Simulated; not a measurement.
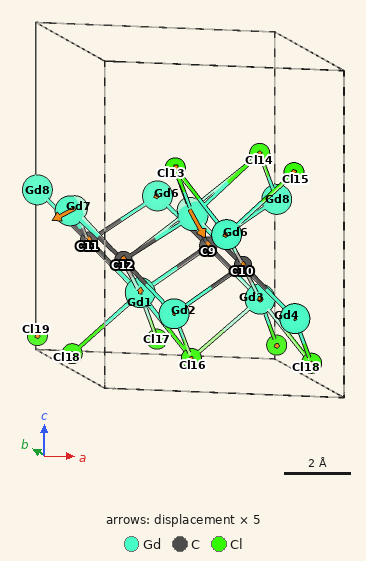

A relaxation of a defect cell of composition Gd8C4Cl7. The starting structure is drawn faded, the final one solid; orange arrows show the displacements, magnified 5 times.

The picture is a ball-and-stick view of the cell of the calculation (origin shifted), seen slightly off an axis.

Atoms near the defect were shaken at random by about 0.05 Å in each direction, so part of the fall in energy undoes that.

Theory: DFT PBE, scalar-relativistic, plane waves, PAW.

Input
```yaml
crystal:
  lattice:
    - [7.5504059626, 0.0, 0.0]
    - [-3.7752029813, 6.5388433725, 0.0]
    - [0.0, 0.0, 10.1611899822]
  atoms:
    - { symbol: Gd, position: [0.1666666667, 0.3333333333, 0.3649666297], spin: 7.57 }
    - { symbol: Gd, position: [0.1666666667, 0.8333333333, 0.3649666297], spin: 7.57 }
    - { symbol: Gd, position: [0.6666666667, 0.3333333333, 0.3649666297], spin: 7.57 }
    - { symbol: Gd, position: [0.6666666667, 0.8333333333, 0.3649666297], spin: 7.57 }
    - { symbol: Gd, position: [0.329834495, 0.177643253, 0.6455618653], spin: 7.57 }
    - { symbol: Gd, position: [0.3439067373, 0.6783899543, 0.6310141862], spin: 7.57 }
    - { symbol: Gd, position: [0.8487569759, 0.1764821681, 0.6368101354], spin: 7.57 }
    - { symbol: Gd, position: [0.8333333333, 0.6666666667, 0.6350333703], spin: 7.57 }
    - { symbol: C, position: [0.5, 0.5, 0.5], spin: -0.12 }
    - { symbol: C, position: [0.5, 0.0, 0.5], spin: -0.12 }
    - { symbol: C, position: [0.0, 0.5, 0.5], spin: -0.12 }
    - { symbol: C, position: [0.0, 0.0, 0.5], spin: -0.12 }
    - { symbol: Cl, position: [0.1666666667, 0.8333333333, 0.8077842368] }
    - { symbol: Cl, position: [0.6666666667, 0.3333333333, 0.8077842368] }
    - { symbol: Cl, position: [0.6666666667, 0.8333333333, 0.8077842368] }
    - { symbol: Cl, position: [0.3333333333, 0.1666666667, 0.1922157632] }
    - { symbol: Cl, position: [0.3333333333, 0.6666666667, 0.1922157632] }
    - { symbol: Cl, position: [0.8333333333, 0.1666666667, 0.1922157632] }
    - { symbol: Cl, position: [0.8333333333, 0.6666666667, 0.1922157632] }
  host:
    lattice:
      - [3.7752029813, 0.0, 0.0]
      - [-1.8876014907, 3.2694216863, 0.0]
      - [0.0, 0.0, 10.1611899822]
    atoms:
      - { symbol: Gd, position: [0.3333333333, 0.6666666667, 0.3649666297] }
      - { symbol: Gd, position: [0.6666666667, 0.3333333333, 0.6350333703] }
      - { symbol: C, position: [0.0, 0.0, 0.5] }
      - { symbol: Cl, position: [0.3333333333, 0.6666666667, 0.8077842368] }
      - { symbol: Cl, position: [0.6666666667, 0.3333333333, 0.1922157632] }
basis:
  ecutwfc: 420
  xc_grid: 2
kpoints:
  mp_grid: { grid: [2, 2, 2], shift: [0.0, 0.0, 0.0] }
hamiltonian:
  xc: pbe
scf:
  occupations: { method: gaussian, width: 0.02 }
  lower_state_search: "off"
output:
  forces: true
  stress: false
  eigenvalues: true
  populations: true
  charged_corrections: { defect_position: [0.16666667, 0.33333333, 0.80778424] }
  write_density: true
  write_potential: true
  elf: true
  volumetric_format: npy
magnetization:
  spin_polarized: true
relax:
  adjacent_minimum: "off"
  f_tol: 0.03
  max_steps: 40
```

Command:
```bash
dft run input.yaml --threads 8 --pin off --max-ram 14336MiB --backend cpu --events-out ev --progress --plain --runs-dir out
```

### What did the optimiser do to the structure, and how much energy did it gain?

The atom that moves furthest is Gd5 (0.22 Å along [1 −2 −2]). By element the largest moves are Gd 0.22 Å, C 0.04 Å, Cl 0.04 Å. The lattice vectors keep their values. Among the contacts that change: Gd5–C10 2.713 → 2.482 Å, Gd7–C10 2.671 → 2.482 Å, Gd2–Gd5 3.634 → 3.458 Å, Gd3–Gd5 3.604 → 3.458 Å. Among the angles between lasting bonds that change: Gd5–C12–Gd7 89.1° → 98.8°, Gd5–Cl14–Gd7 89.5° → 81.3°, C9–Gd5–Cl13 176.9° → 169.4°. Over 4 geometry steps the energy falls by 0.343 eV per cell of the calculation. Largest force component: 1.4 eV/Å at the start, 0.0093 eV/Å at the end. The run took 74 s on 8 threads of Intel(R) Xeon(R) 6975P-C (Granite Rapids), with other jobs on the host, peak memory 3.1 GiB.

Limits of the set-up: the k-point mesh may be coarse for a cell with partly filled bands; the periodic images lie only 7.6 Å apart, so the values are limited by the cell's size.
